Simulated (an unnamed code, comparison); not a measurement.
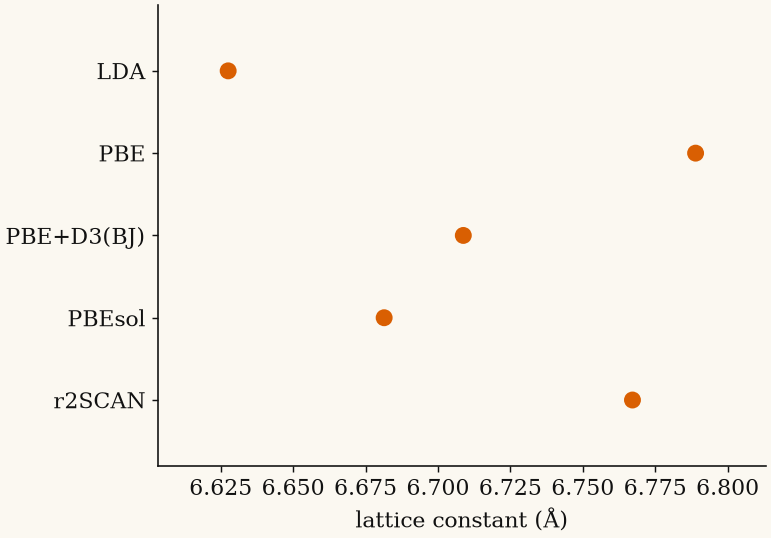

The plot gives the lattice constant a (Pm-3n, standard setting) of LaPd₃S₄ (cubic NaPt3O4 type), space group Pm-3n (No. 223) by several levels of theory; the measured value is left out.

Calculation (unnamed code): density functional and related methods for the ideal system with static nuclei, beside a published experiment.

measurement temperature 213 K.

The measurement: single-crystal X-ray diffraction; single crystal grown by long-term annealing at 1100 C.

Settings: LDA: 420 eV, k mesh 6×6×6, own relaxed cell; PBE: 420 eV, k mesh 6×6×6, own relaxed cell; PBE+D3(BJ): 420 eV, k mesh 6×6×6, own relaxed cell; PBEsol: 420 eV, k mesh 6×6×6, own relaxed cell; r2SCAN: 500 eV, k mesh 6×6×6, own relaxed cell.

### What does the experiment give, and which level comes nearest?

The measured value is 6.73384 ± 0.00007 Å. Nearest: PBE+D3(BJ). From nearest to farthest: PBE+D3(BJ) 6.709 (−0.4 %); r2SCAN 6.767 (+0.5 %); PBEsol 6.681 (−0.8 %); PBE 6.789 (+0.8 %); LDA 6.628 (−1.6 %) (values in Å). The measurement lies within the span of the levels: LDA falls short and PBE overshoots, the usual pattern of over- and underbinding.

Note: about the measurement and the calculation: same cubic cell edge of the same phase; measured at 213 K, computed with static nuclei.

Notes kept with the whole set of runs made for this paper; some concern runs or levels that aren't shown here:
- Cells, moduli and phonons were computed without spin-orbit coupling.

Wall time of the runs with 16 atoms in the input, where recorded: PBE single point, 5.1 s; PBE cell relaxation, 46 s; PBE+D3(BJ) cell relaxation, 48 s; LDA cell relaxation, 58 s; PBEsol cell relaxation, 59 s; r2SCAN cell relaxation, 1.7 min. They ran on 4 threads of Arm Neoverse V1. This isn't a like-for-like benchmark. The hosts were shared with other jobs. The unnamed code was a development build.
